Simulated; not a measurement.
Given this structure:

```xyz
8
Lattice="6.1868 0.0000 0.0000 0.0000 6.1868 0.0000 0.0000 0.0000 6.1868" Properties=species:S:1:pos:R:3 pbc="T T T"
In    0.0000    0.0000    0.0000
As    1.5467    4.6401    1.5467
In    0.0000    3.0934    3.0934
As    1.5467    1.5467    4.6401
In    3.0934    0.0000    3.0934
As    4.6401    4.6401    4.6401
In    3.0934    3.0934    0.0000
As    4.6401    1.5467    1.5467
```

Q: Characterise the structure given above.

A: Its composition is InAs. The symmetry is that of F-43m (No. 216), on a face-centred cubic lattice. It belongs to the family called zinc blende (sphalerite type). The cell has 8 atoms, namely 4 In, 4 As. Each In atom has four As in a tetrahedral arrangement at 2.68 Å around it. Each As atom has four In in a tetrahedral arrangement at 2.68 Å around it. The bonds build a three-dimensional framework.

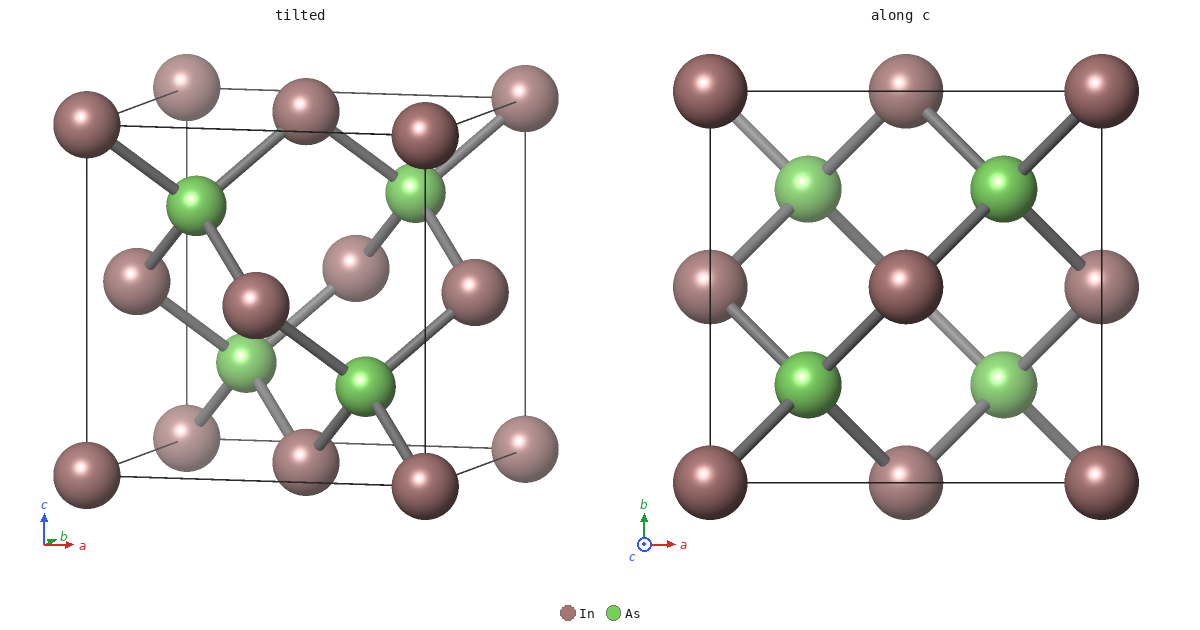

Drawn in the ball-and-stick manner and seen slightly off an axis and along the c axis. The lines enclose the conventional unit cell; boundary atoms appear with their images. Colours: indium brown, arsenic green.

The structure comes from a structure as deposited in the Crystallography Open Database. Earlier steps of the study may have refined or changed the cell and positions. A calculation with the program used it as input.

Time and hardware: the PBE single point behind this (4 atoms in its input) took 18 s (wall time) on 2 threads of AMD EPYC 7R43 (Zen 3), with a peak memory of 0.53 GiB. Launch command: `dft run input.yaml --threads 2 --pin off --max-ram 5120MiB --backend cpu --events-out ev --progress --plain --runs-dir out`. The host was shared with other jobs. The program was a development build.
